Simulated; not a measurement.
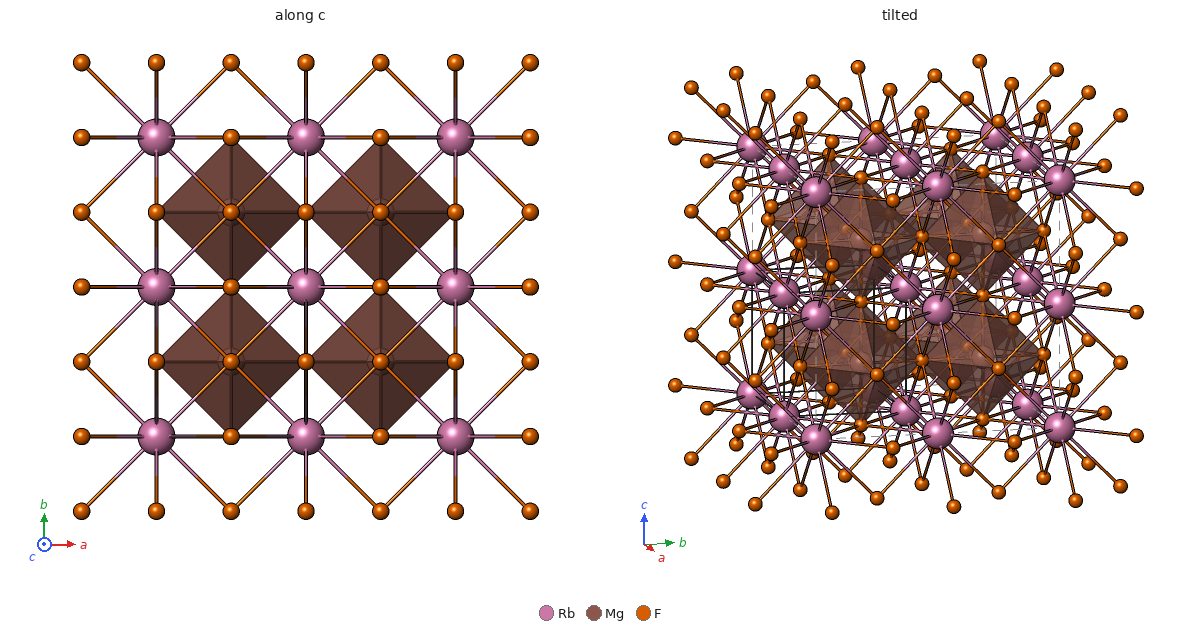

The figure gives a polyhedral picture of the atoms, viewed along the c axis and slightly off an axis. The picture spans 2×2×2 cells, one simulation cell being drawn with solid lines. A few atoms beyond the faces are included.

Input for the calculation:
```yaml
crystal:
  lattice:
    - [4.056934, 0.0, 0.0]
    - [0.0, 4.056934, 0.0]
    - [0.0, 0.0, 4.056934]
  atoms:
    - { symbol: Rb, position: [0.0, 0.0, 0.0] }
    - { symbol: Mg, position: [0.5, 0.5, 0.5] }
    - { symbol: F, position: [0.0, 0.5, 0.5] }
    - { symbol: F, position: [0.5, 0.0, 0.5] }
    - { symbol: F, position: [0.5, 0.5, 0.0] }
basis:
  ecutwfc: 420
kpoints:
  mp_grid: { grid: [6, 6, 6] }
hamiltonian:
  xc: pbe
scf:
  occupations: { method: gaussian, width: 0.05 }
output:
  forces: true
  stress: true
  eigenvalues: true
```

Setup: DFT PBE, scalar-relativistic, plane waves, PAW; a basis cut at 420 eV, a 6×6×6 mesh of k-points, Gaussian smearing of 0.05 eV, no spin polarisation.

Question: Metal or not?

Answer: An insulator at this level, with a gap of 7.36 eV on the k-mesh (the true edges may lie between mesh points, so the gap can be somewhat smaller).

Question: Would the cell expand or shrink if it could?

Answer: The computed pressure is 3.9 GPa (compressed: it would expand).

The structure comes from a structure listed in the Materials Project. Earlier steps of the study may have refined or changed the cell and positions. It went into a calculation with the program.

Timing: the PBE single point behind this (5 atoms in its input) took 1.8 s (wall time) on one thread (processor not recorded). The program was a development build.
